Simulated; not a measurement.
SrCl2O4 (Ccce, No. 68): a calculation's input based on an entry of the Crystallography Open Database (the cell may be rescaled by a few per cent).

Space group Ccce:1 (No. 68). a = 5.964 Å, b = 12.718 Å, c = 5.963 Å, α = 90.00°, β = 90.00°, γ = 90.00°
| atom | site | symmetry | x | y | z |
| --- | --- | --- | --- | --- | --- |
| Sr | 4b | 222 | 0.0000 | 0.0000 | 0.5000 |
| Cl | 8f | .2. | 0.0000 | 0.3246 | 0.5000 |
| O | 16i | 1 | 0.8443 | 0.3947 | 0.3505 |

What will a Z-contrast image along [001] show? The image is simulated as a sum over atoms of Z^1.6, blurred by a 0.55 Å probe (no channelling). Shot noise and a slight drift were added.

Answer. The columns repeat on a rectangular net of 2.98 × 6.36 Å (plane group p2mm). The brightest columns hold 1 Sr per repeat; in falling brightness follow 1 Cl (about 30 %). Brightness is counted from the darkest point of the image. The O columns make no clear peak of their own: they are too faint or too near a brighter column. The shortest distance between visible columns is 1.90 Å in projection (between Cl columns). Along the beam the structure repeats every 5.96 Å (by the cell; the image doesn't show it).

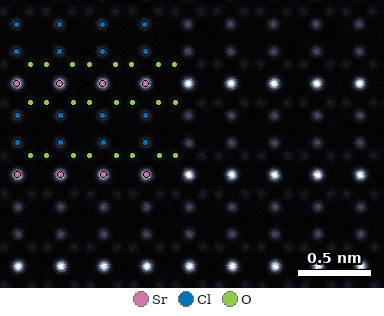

The simulated image, with the columns of the model marked in one corner.
